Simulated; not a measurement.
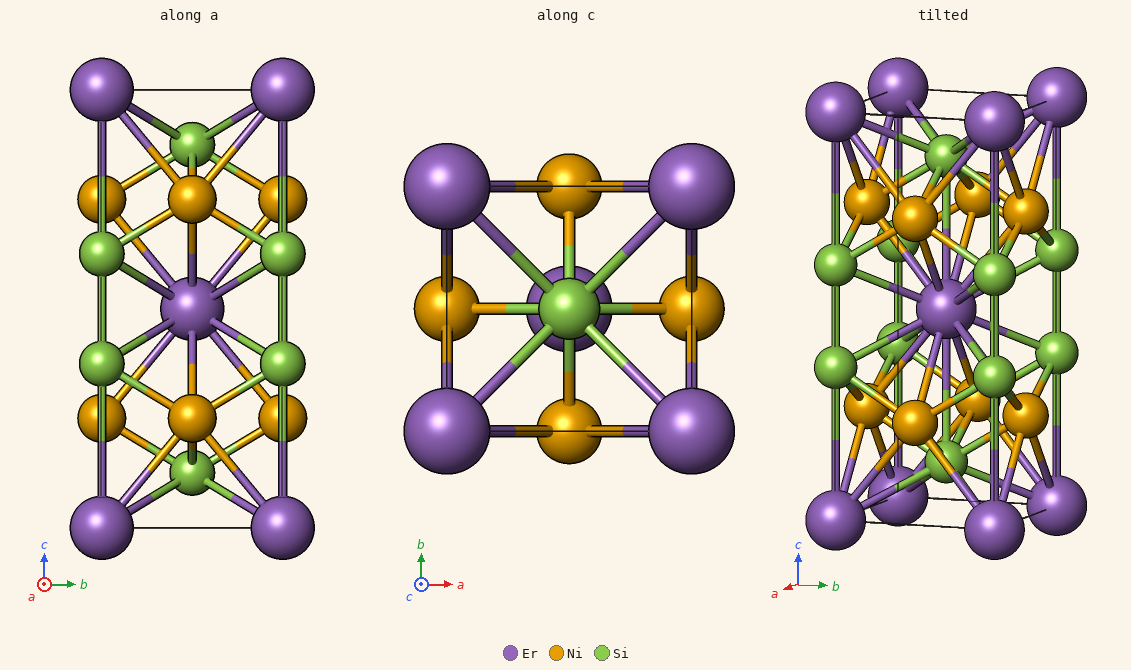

A ball-and-stick rendering, viewed along the a axis, along the c axis and slightly off an axis. One conventional unit cell is framed, with atoms on its boundary repeated.

The lattice constants are a = 4.000 Å, b = 4.000 Å, c = 9.680 Å, α = 90.00°, β = 90.00°, γ = 90.00°.

Connected in the drawing: Er–Ni up to 3.54 Å, Er–Si up to 3.88 Å, Ni–Si up to 2.94 Å, Si–Si up to 2.58 Å (cut-off distances).

Which compound is drawn?

ErSi2Ni2. The cell holds 2 Er, 4 Si, 4 Ni, counting shared atoms by their share.

Identify the structure type.

ThCr₂Si₂ type.

Describe the coordination of Er.

Each Er has ten Si and eight Ni (about 3.1 to 3.6 Å to Si, 3.1 Å to Ni).

Note that this is a measured structure from the Crystallography Open Database, scaled to 104.4 % of the listed volume, and that it hasn't been relaxed. It was the input of a calculation with the program.

At this level of theory the cell isn't at rest (stretched, at -9 GPa), so its distances can differ from those at equilibrium, the more so the softer the solid.

Cost: the run behind this (10 atoms in its input) took 13 min on 2 threads (processor not recorded). The program was a development build.
